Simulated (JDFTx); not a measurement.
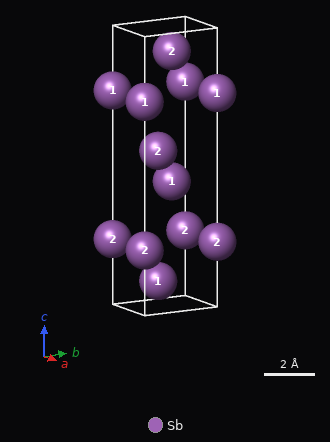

Figure 1. The starting structure (spheres-only view of the cell 3 times as large as that of the calculation, set on its symmetry axes, seen slightly off an axis; atoms are numbered from 1 in the order of the input).

Run report: Sb, geometry relaxation (part 1 of 2)

System: Sb (2 atoms in the cell).
Method: Kohn-Sham DFT of a periodic cell, PBEsol, PseudoDojo-SR-PBEsol-0.4.1-standard, no spin polarisation (JDFTx 1.7.0 (patched build)).

The structure derives from an entry of the Crystallography Open Database.

### Output
```
*************** JDFTx 1.7.0 (patched build) ***************

Input parsed successfully to the following command list (including defaults):
[... the input with its defaults ...]

---------- Setting up symmetries ----------

Non-trivial transmission matrix:
[   1   0   0  ]
[  -1   1   0  ]
[   0  -1   1  ]
with reduced lattice vectors:
[      8.141696     -4.070848      0.000000  ]
[      0.000000      7.050916     -4.700610  ]
[      0.000000      0.000000      7.101591  ]

Found 12 point-group symmetries of the bravais lattice
Found 12 space-group symmetries with basis
Applied RMS atom displacement 2.66511e-11 bohrs to make symmetries exact.

---------- Initializing the Grid ----------
R =
[      4.07085     -4.07085            0  ]
[      2.35031      2.35031     -4.70061  ]
[      7.10159      7.10159      7.10159  ]
unit cell volume = 407.677
G =
[   0.771729   0.445558   0.294919  ]
[  -0.771729   0.445558   0.294919  ]
[ -6.98936e-18  -0.891116   0.294919  ]
Minimum fftbox size, Smin = [  72  72  72  ]
Chosen fftbox size, S = [  72  72  72  ]

---------- Initializing tighter grid for wavefunction operations ----------
R =
[      4.07085     -4.07085            0  ]
[      2.35031      2.35031     -4.70061  ]
[      7.10159      7.10159      7.10159  ]
unit cell volume = 407.677
G =
[   0.771729   0.445558   0.294919  ]
[  -0.771729   0.445558   0.294919  ]
[ -6.98936e-18  -0.891116   0.294919  ]
Minimum fftbox size, Smin = [  52  52  52  ]
Chosen fftbox size, S = [  54  54  54  ]

---------- Exchange Correlation functional ----------
Initalized PBEsol GGA exchange.
Initalized PBEsol GGA correlation.

---------- Setting up pseudopotentials ----------
Width of ionic core gaussian charges (only for fluid interactions / plotting) set to 0

Reading pseudopotential file 'pseudo/Sb.upf':
  'Sb' pseudopotential, 'PBESOL' functional
  Generated using ONCVPSP code by D. R. Hamann
  15 valence electrons, 3 orbitals, 6 projectors, 1001 radial grid points, with lMax = 2
    4D    l: 2   occupation: 10.0   eigenvalue: -1.229265
    5S    l: 0   occupation:  2.0   eigenvalue: -0.473197
    5P    l: 1   occupation:  3.0   eigenvalue: -0.178030
  Core radius for overlap checks: 2.05 bohrs.

Initialized 1 species with 2 total atoms.

Folded 1 k-points by 6x6x6 to 216 k-points.

---------- Setting up k-points, bands, fillings ----------
Reduced to 32 k-points under symmetry.
Computing the number of bands and number of electrons
Calculating initial fillings.
nElectrons:  30.000000   nBands: 22   nStates: 32

----- Setting up reduced wavefunction bases (one per k-point) -----
average nbasis = 4926.255 , ideal nbasis = 4926.064

---------- Setting up ewald sum ----------
Optimum gaussian width for ewald sums = 2.683510 bohr.
Real space sum over 1331 unit cells with max indices [  5  5  5  ]
Reciprocal space sum over 2197 terms with max indices [  6  6  6  ]

---------- Allocating electronic variables ----------
Initializing wave functions:  linear combination of atomic orbitals
Note: number of bands (22) exceeds available atomic orbitals (18)
Sb pseudo-atom occupations:   s ( 2 )  p ( 3 )  d ( 10 )
	FillingsUpdate:  mu: +0.388873966  nElectrons: 30.000000
LCAOMinimize: Iter:   0  F: -160.6298554472216722  |grad|_K:  3.708e-04  alpha:  1.000e+00
	FillingsUpdate:  mu: +0.389280078  nElectrons: 30.000000
LCAOMinimize: Iter:   1  F: -160.6305449941145298  |grad|_K:  8.065e-06  alpha:  6.387e-01  linmin: -1.474e-01  cgtest:  3.231e-01
LCAOMinimize: Encountered beta<0, resetting CG.
	FillingsUpdate:  mu: +0.389266694  nElectrons: 30.000000
LCAOMinimize: Iter:   2  F: -160.6305454512747417  |grad|_K:  1.061e-06  alpha:  9.077e-01  linmin:  7.559e-04  cgtest: -2.827e-03
	FillingsUpdate:  mu: +0.389264456  nElectrons: 30.000000
LCAOMinimize: Iter:   3  F: -160.6305454571882763  |grad|_K:  8.975e-08  alpha:  6.782e-01  linmin: -3.688e-04  cgtest:  5.931e-03
LCAOMinimize: Converged (|Delta F|<1.000000e-06 for 2 iters).

--------- Lattice Minimization ---------

-------- Electronic minimization -----------
Will mix electronic density at each iteration.
	FillingsUpdate:  mu: +0.389264456  nElectrons: 30.000000
	FillingsUpdate:  mu: +0.380691057  nElectrons: 30.000000
SCF: Cycle:  0   F: -160.674342065397042   dF: -4.380e-02   |Residual|: 4.093e-02   |deigs|: 1.704e-01
	FillingsUpdate:  mu: +0.381625238  nElectrons: 30.000000
SCF: Cycle:  1   F: -160.676810075304559   dF: -2.468e-03   |Residual|: 1.806e-02   |deigs|: 5.245e-03
	FillingsUpdate:  mu: +0.381949113  nElectrons: 30.000000
SCF: Cycle:  2   F: -160.677102921904975   dF: -2.928e-04   |Residual|: 7.025e-03   |deigs|: 1.765e-03
	FillingsUpdate:  mu: +0.382024299  nElectrons: 30.000000
SCF: Cycle:  3   F: -160.677112936827939   dF: -1.001e-05   |Residual|: 1.471e-03   |deigs|: 2.642e-04
	FillingsUpdate:  mu: +0.382087183  nElectrons: 30.000000
SCF: Cycle:  4   F: -160.677114992082153   dF: -2.055e-06   |Residual|: 5.268e-04   |deigs|: 7.087e-05
	FillingsUpdate:  mu: +0.382113378  nElectrons: 30.000000
SCF: Cycle:  5   F: -160.677115781684904   dF: -7.896e-07   |Residual|: 1.079e-04   |deigs|: 1.086e-04
	FillingsUpdate:  mu: +0.382121399  nElectrons: 30.000000
SCF: Cycle:  6   F: -160.677115959272527   dF: -1.776e-07   |Residual|: 9.049e-05   |deigs|: 2.886e-05
	FillingsUpdate:  mu: +0.382125715  nElectrons: 30.000000
SCF: Cycle:  7   F: -160.677116066824794   dF: -1.076e-07   |Residual|: 1.700e-05   |deigs|: 4.242e-05
	FillingsUpdate:  mu: +0.382126397  nElectrons: 30.000000
SCF: Cycle:  8   F: -160.677116087308690   dF: -2.048e-08   |Residual|: 1.324e-05   |deigs|: 1.703e-05
	FillingsUpdate:  mu: +0.382126144  nElectrons: 30.000000
SCF: Cycle:  9   F: -160.677116103319037   dF: -1.601e-08   |Residual|: 3.226e-06   |deigs|: 2.897e-05
	FillingsUpdate:  mu: +0.382126179  nElectrons: 30.000000
SCF: Cycle: 10   F: -160.677116106487063   dF: -3.168e-09   |Residual|: 1.823e-06   |deigs|: 1.371e-05
	FillingsUpdate:  mu: +0.382126187  nElectrons: 30.000000
SCF: Cycle: 11   F: -160.677116109023899   dF: -2.537e-09   |Residual|: 1.130e-06   |deigs|: 1.938e-05
	FillingsUpdate:  mu: +0.382126179  nElectrons: 30.000000
SCF: Cycle: 12   F: -160.677116109494619   dF: -4.707e-10   |Residual|: 5.960e-07   |deigs|: 9.230e-06
	FillingsUpdate:  mu: +0.382126159  nElectrons: 30.000000
SCF: Cycle: 13   F: -160.677116109841478   dF: -3.469e-10   |Residual|: 1.399e-07   |deigs|: 8.225e-06
SCF: Converged (|Delta E|<1.000000e-09 for 2 iters).

Setting wave functions to eigenvectors of Hamiltonian
# Lattice vectors:
R =
[      4.07085     -4.07085            0  ]
[      2.35031      2.35031     -4.70061  ]
[      7.10159      7.10159      7.10159  ]
unit cell volume = 407.677

# Strain tensor in Cartesian coordinates:
[            0            0            0  ]
[            0            0            0  ]
[            0            0            0  ]

# Stress tensor in Cartesian coordinates [Eh/a0^3]:
[ -5.10007e-06            0            0  ]
[            0 -5.10007e-06            0  ]
[            0            0  5.99786e-06  ]

# Ionic positions in cartesian coordinates:
ion Sb   0.000000000000000   0.000000000026650  16.330321037899999 1
ion Sb  -0.000000000000000  -0.000000000026651   4.974451291100000 1

# Forces in Cartesian coordinates:
force Sb   0.000000000000000   0.000000000000000  -0.000723517287558 1
force Sb  -0.000000000000001   0.000000000000001   0.000723517287558 1

# Energy components:
   Eewald =     -107.8544850926578533
       EH =       44.2807907043812037
     Eloc =     -140.9948834752619291
      Enl =      -38.3111671549137398
      Exc =      -45.0141541044603102
 Exc_core =       20.8894650883194153
       KE =      106.3274177103976257
-------------------------------------
     Etot =     -160.6770163241955629
       TS =        0.0000997856459126
-------------------------------------
        F =     -160.6771161098414780

LatticeMinimize: Iter:   0  F: -160.677116109841478  |grad|_K:  1.146e-03

#--- Lowdin population analysis ---
# oxidation-state Sb +0.034 +0.034

-------- Electronic minimization -----------
Will mix electronic density at each iteration.
	FillingsUpdate:  mu: +0.382126159  nElectrons: 30.000000
	FillingsUpdate:  mu: +0.382094112  nElectrons: 30.000000
SCF: Cycle:  0   F: -160.677117326152995   dF: -1.495e-07   |Residual|: 9.163e-05   |deigs|: 4.206e-06
	FillingsUpdate:  mu: +0.382090934  nElectrons: 30.000000
SCF: Cycle:  1   F: -160.677117357952056   dF: -3.180e-08   |Residual|: 3.696e-05   |deigs|: 3.409e-06
	FillingsUpdate:  mu: +0.382089498  nElectrons: 30.000000
SCF: Cycle:  2   F: -160.677117362664234   dF: -4.712e-09   |Residual|: 1.859e-05   |deigs|: 1.997e-06
	FillingsUpdate:  mu: +0.382088975  nElectrons: 30.000000
SCF: Cycle:  3   F: -160.677117363456489   dF: -7.923e-10   |Residual|: 4.186e-06   |deigs|: 3.474e-06
	FillingsUpdate:  mu: +0.382088862  nElectrons: 30.000000
SCF: Cycle:  4   F: -160.677117363676075   dF: -2.196e-10   |Residual|: 1.936e-06   |deigs|: 1.786e-06
SCF: Converged (|Delta E|<1.000000e-09 for 2 iters).

Setting wave functions to eigenvectors of Hamiltonian
LatticeMinimize: 	Wolfe criterion not satisfied: alpha: 1  (E-E0)/|gdotd0|: -0.954971  gdotd/gdotd0: 0.907757 (taking cubic step)

-------- Electronic minimization -----------
Will mix electronic density at each iteration.
	FillingsUpdate:  mu: +0.382088862  nElectrons: 30.000000
	FillingsUpdate:  mu: +0.382024111  nElectrons: 30.000000
SCF: Cycle:  0   F: -160.677119384229940   dF: -6.148e-07   |Residual|: 1.865e-04   |deigs|: 1.697e-06
	FillingsUpdate:  mu: +0.382017856  nElectrons: 30.000000
SCF: Cycle:  1   F: -160.677119502307221   dF: -1.181e-07   |Residual|: 7.154e-05   |deigs|: 5.320e-06
	FillingsUpdate:  mu: +0.382015087  nElectrons: 30.000000
SCF: Cycle:  2   F: -160.677119518724311   dF: -1.642e-08   |Residual|: 3.682e-05   |deigs|: 2.657e-06
	FillingsUpdate:  mu: +0.382013857  nElectrons: 30.000000
SCF: Cycle:  3   F: -160.677119521376170   dF: -2.652e-09   |Residual|: 9.238e-06   |deigs|: 2.043e-06
	FillingsUpdate:  mu: +0.382013812  nElectrons: 30.000000
SCF: Cycle:  4   F: -160.677119522048287   dF: -6.721e-10   |Residual|: 4.242e-06   |deigs|: 1.096e-06
	FillingsUpdate:  mu: +0.382013710  nElectrons: 30.000000
SCF: Cycle:  5   F: -160.677119522298142   dF: -2.499e-10   |Residual|: 4.781e-07   |deigs|: 1.029e-06
SCF: Converged (|Delta E|<1.000000e-09 for 2 iters).

Setting wave functions to eigenvectors of Hamiltonian
# Lattice vectors:
R =
[      4.07131     -4.07131            0  ]
[      2.35057      2.35057     -4.70114  ]
[      7.10064      7.10064      7.10064  ]
unit cell volume = 407.715

# Strain tensor in Cartesian coordinates:
[  0.000113453            0            0  ]
[            0  0.000113453            0  ]
[            0            0 -0.000133417  ]

# Stress tensor in Cartesian coordinates [Eh/a0^3]:
[ -3.71764e-06            0            0  ]
[            0 -3.71764e-06            0  ]
[            0            0  7.20451e-06  ]

# Ionic positions in cartesian coordinates:
ion Sb  -0.000000000000000   0.000000000026643  16.325971975355614 1
ion Sb   0.000000000000000  -0.000000000026657   4.975957943342669 1

# Forces in Cartesian coordinates:
force Sb  -0.000000000000000   0.000000000000000  -0.000488487682270 1
force Sb   0.000000000000001  -0.000000000000000   0.000488487682270 1

# Energy components:
   Eewald =     -107.8592988965485375
       EH =       44.2747031041639190
     Eloc =     -140.9835705862166719
      Enl =      -38.3116251167234338
      Exc =      -45.0138874978084473
 Exc_core =       20.8894650744625494
       KE =      106.3271951306677465
-------------------------------------
     Etot =     -160.6770187880028971
       TS =        0.0001007342952421
-------------------------------------
        F =     -160.6771195222981419

LatticeMinimize: Iter:   1  F: -160.677119522298142  |grad|_K:  8.472e-04  alpha:  3.000e+00  linmin: -2.508e-01

#--- Lowdin population analysis ---
# oxidation-state Sb +0.034 +0.034

-------- Electronic minimization -----------
Will mix electronic density at each iteration.
	FillingsUpdate:  mu: +0.382013710  nElectrons: 30.000000
	FillingsUpdate:  mu: +0.382100226  nElectrons: 30.000000
SCF: Cycle:  0   F: -160.677124334005953   dF: -6.465e-06   |Residual|: 5.682e-04   |deigs|: 9.315e-06
	FillingsUpdate:  mu: +0.382080343  nElectrons: 30.000000
SCF: Cycle:  1   F: -160.677125244347224   dF: -9.103e-07   |Residual|: 2.321e-04   |deigs|: 1.929e-05
	FillingsUpdate:  mu: +0.382069442  nElectrons: 30.000000
SCF: Cycle:  2   F: -160.677125387029463   dF: -1.427e-07   |Residual|: 1.153e-04   |deigs|: 1.062e-05
	FillingsUpdate:  mu: +0.382065665  nElectrons: 30.000000
SCF: Cycle:  3   F: -160.677125403774312   dF: -1.674e-08   |Residual|: 3.475e-05   |deigs|: 4.906e-06
	FillingsUpdate:  mu: +0.382065013  nElectrons: 30.000000
SCF: Cycle:  4   F: -160.677125409176824   dF: -5.403e-09   |Residual|: 1.303e-05   |deigs|: 1.176e-06
	FillingsUpdate:  mu: +0.382064669  nElectrons: 30.000000
SCF: Cycle:  5   F: -160.677125410733538   dF: -1.557e-09   |Residual|: 2.587e-06   |deigs|: 1.412e-06
	FillingsUpdate:  mu: +0.382064727  nElectrons: 30.000000
SCF: Cycle:  6   F: -160.677125411390875   dF: -6.573e-10   |Residual|: 1.156e-06   |deigs|: 5.859e-07
	FillingsUpdate:  mu: +0.382064771  nElectrons: 30.000000
SCF: Cycle:  7   F: -160.677125411602162   dF: -2.113e-10   |Residual|: 8.798e-07   |deigs|: 4.056e-07
SCF: Converged (|Delta E|<1.000000e-09 for 2 iters).

Setting wave functions to eigenvectors of Hamiltonian
# Lattice vectors:
R =
[      4.07244     -4.07244            0  ]
[      2.35122      2.35122     -4.70244  ]
[      7.09454      7.09454      7.09454  ]
unit cell volume = 407.59

# Strain tensor in Cartesian coordinates:
[  0.000390026            0            0  ]
[            0  0.000390026            0  ]
[            0            0 -0.000992869  ]

# Stress tensor in Cartesian coordinates [Eh/a0^3]:
[ -1.64652e-06            0            0  ]
[            0 -1.64652e-06            0  ]
[            0            0  8.26852e-06  ]

# Ionic positions in cartesian coordinates:
ion Sb  -0.000000000000000   0.000000000026584  16.307642691185421 1
ion Sb  -0.000000000000000  -0.000000000026685   4.975976785333461 1

# Forces in Cartesian coordinates:
force Sb  -0.000000000000000  -0.000000000000000  -0.000103347600734 1
force Sb   0.000000000000000  -0.000000000000000   0.000103347600734 1

# Energy components:
   Eewald =     -107.8871860466566517
       EH =       44.2517313212317163
     Eloc =     -140.9321946859325294
      Enl =      -38.3124065872071284
      Exc =      -45.0136406310879167
 Exc_core =       20.8894650688033607
       KE =      106.3272085662692916
-------------------------------------
     Etot =     -160.6770229945798860
       TS =        0.0001024170222753
-------------------------------------
        F =     -160.6771254116021623

LatticeMinimize: Iter:   2  F: -160.677125411602162  |grad|_K:  4.943e-04  alpha:  1.000e+00  linmin: -1.928e-01

#--- Lowdin population analysis ---
# oxidation-state Sb +0.034 +0.034

-------- Electronic minimization -----------
Will mix electronic density at each iteration.
	FillingsUpdate:  mu: +0.382064771  nElectrons: 30.000000
	FillingsUpdate:  mu: +0.382364963  nElectrons: 30.000000
SCF: Cycle:  0   F: -160.677128526166683   dF: -1.405e-06   |Residual|: 1.864e-04   |deigs|: 9.962e-07
	FillingsUpdate:  mu: +0.382356530  nElectrons: 30.000000
SCF: Cycle:  1   F: -160.677128653878924   dF: -1.277e-07   |Residual|: 8.239e-05   |deigs|: 1.220e-05
	FillingsUpdate:  mu: +0.382351126  nElectrons: 30.000000
SCF: Cycle:  2   F: -160.677128676096828   dF: -2.222e-08   |Residual|: 3.988e-05   |deigs|: 8.594e-06
	FillingsUpdate:  mu: +0.382349131  nElectrons: 30.000000
SCF: Cycle:  3   F: -160.677128679959878   dF: -3.863e-09   |Residual|: 1.346e-05   |deigs|: 3.325e-06
	FillingsUpdate:  mu: +0.382349141  nElectrons: 30.000000
SCF: Cycle:  4   F: -160.677128681214185   dF: -1.254e-09   |Residual|: 4.397e-06   |deigs|: 8.845e-07
	FillingsUpdate:  mu: +0.382348986  nElectrons: 30.000000
SCF: Cycle:  5   F: -160.677128681581991   dF: -3.678e-10   |Residual|: 1.169e-06   |deigs|: 5.175e-07
	FillingsUpdate:  mu: +0.382349026  nElectrons: 30.000000
SCF: Cycle:  6   F: -160.677128681778555   dF: -1.966e-10   |Residual|: 5.986e-07   |deigs|: 4.392e-07
SCF: Converged (|Delta E|<1.000000e-09 for 2 iters).

Setting wave functions to eigenvectors of Hamiltonian
# Lattice vectors:
R =
[       4.0731      -4.0731            0  ]
[       2.3516       2.3516     -4.70321  ]
[      7.08812      7.08812      7.08812  ]
unit cell volume = 407.353

# Strain tensor in Cartesian coordinates:
[  0.000552172            0            0  ]
[            0  0.000552172            0  ]
[            0            0  -0.00189712  ]

# Stress tensor in Cartesian coordinates [Eh/a0^3]:
[ -1.64612e-06            0            0  ]
[            0 -1.64612e-06            0  ]
[            0            0  7.20826e-06  ]

# Ionic positions in cartesian coordinates:
ion Sb   0.000000000000000   0.000000000026519  16.291683266913886 1
ion Sb   0.000000000000000  -0.000000000026710   4.972671437623708 1

# Forces in Cartesian coordinates:
force Sb   0.000000000000000  -0.000000000000001  -0.000056113644516 1
force Sb  -0.000000000000000   0.000000000000000   0.000056113644516 1
```

Command: `jdftx -c 1 -i Sb.in -o Sb.out`.
